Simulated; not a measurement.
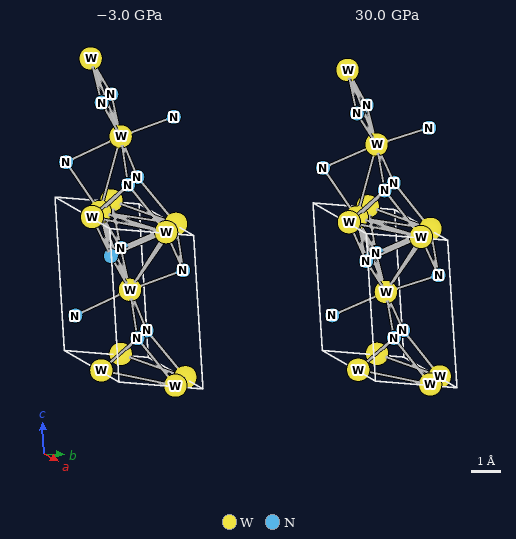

Crystalline W2N3 (set up in Cm), relaxed (cell and atoms) at several target pressures. The picture shows the first and the last member. The picture is a ball-and-stick view of the cell of the calculation, repeated 1 × 1 × 2 with one cell outlined, seen slightly off an axis.

Computed with an electronic-structure code: DFT PBEsol, scalar-relativistic, plane waves, PAW. Set-up: plane-wave cutoff 420 eV; k-point mesh 8 × 8 × 8; occupations gaussian; smearing width 0.1 eV; no spin polarisation; cell and atoms relaxed; force threshold 0.008 eV/Å.

```tsv
pressure (GPa)	volume (Å³/atom)	a (Å)	c (Å)
−3.0	10.875	4.970	5.338
0.0	10.757	4.954	5.315
3.0	10.646	4.938	5.294
8.0	?	?	?
15.0	10.254	4.882	5.216
30.0	9.850	4.824	5.134
```

Q: Fill in the missing row.

A: Murnaghan's form V = V₀(1 + B′P/B₀)^(−1/B′), with V₀ = 10.757 Å³ from the row at zero pressure, fits the other rows with B₀ = 283 GPa and B′ = 4.06 (largest miss 0.001 Å³). At 8.0 GPa it gives 10.757 × (1 + 4.06 × 8.0/283)^(−1/4.06) = 10.473 Å³ per atom. The calculation gives 10.473 Å³/atom (a = 4.914 Å, c = 5.260 Å). The estimate is right to the digits shown. From the first member to the last: W–W 2.890 → 2.770 Å, W–W 2.971 → 2.859 Å, W–W 2.731 → 2.635 Å.

The whole series:

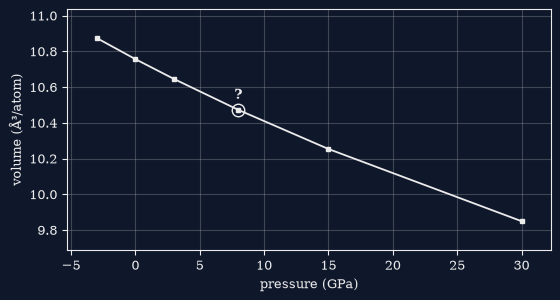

Each member starts from this one structure; whether another phase lies lower wasn't checked.

Timing: 6 of the runs behind this (inputs of 10 atoms) took 78 s to 7.8 min of wall time each (median 98 s), on 2 threads of AMD EPYC 9R45 (Zen 5) or Arm Neoverse V1. Among them: PBEsol cell relaxation, 7.8 min. Launch command: `dft run input.yaml --threads 2 --pin off --max-ram 5120MiB --backend cpu --events-out ev --progress --plain --runs-dir out`. The hosts were shared, so the times are rough. The program was a development build.
